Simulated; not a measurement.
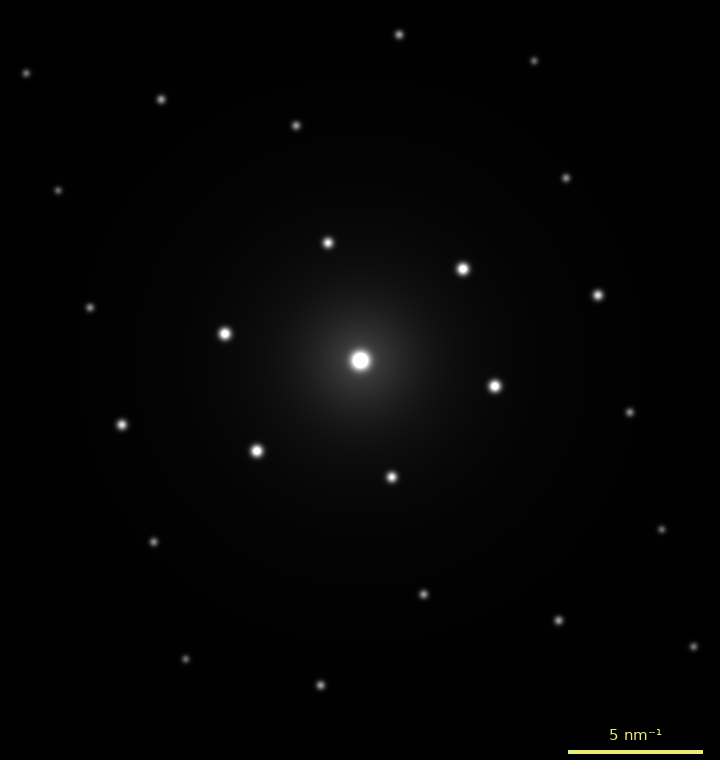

Kinematic zone-axis pattern, calculated for 100 keV electrons with B = 0.5 Å².

It belongs to Co, space group P6_3/mmc (No. 194), a = 2.536 Å, c = 4.136 Å (hexagonal axes). Structure: the input geometry of an electronic-structure calculation (not necessarily at equilibrium).

| atom | site | symmetry | x | y | z |
| --- | --- | --- | --- | --- | --- |
| Co | 2c | -6m2 | 0.3333 | 0.6667 | 0.2500 |

Q: Which low-index zone axis gives this pattern?

A: The spots form a centred rectangular net whose two shortest vectors correspond to d = 2.20 Å and 1.94 Å, 63.8° apart. They index as 0 1 0 and 1 0 -1, so the zone axis is ±[101] (or an equivalent direction of <101>).

Q: Which reflections of this zone are missing, and why?

A: A glide plane extinguishes reflections such as 1 -2 -1, 1 1 -1; reflections such as 3 0 -3 are allowed by the space group but vanish because the atoms sit on special positions. In a thicker crystal double diffraction can put intensity into those places emptied by glide planes or screw axes that lie on the net of the visible spots, but never into those emptied by centring.

The calculation behind this (2 atoms in its input) took 24 s of wall time on 2 threads of Arm Neoverse V2, with a peak memory of 0.49 GiB. Command: `dft run input.yaml --threads 2 --pin off --max-ram 5120MiB --backend cpu --events-out ev --progress --plain --runs-dir out`. The host was shared with other jobs. The program was a development build.
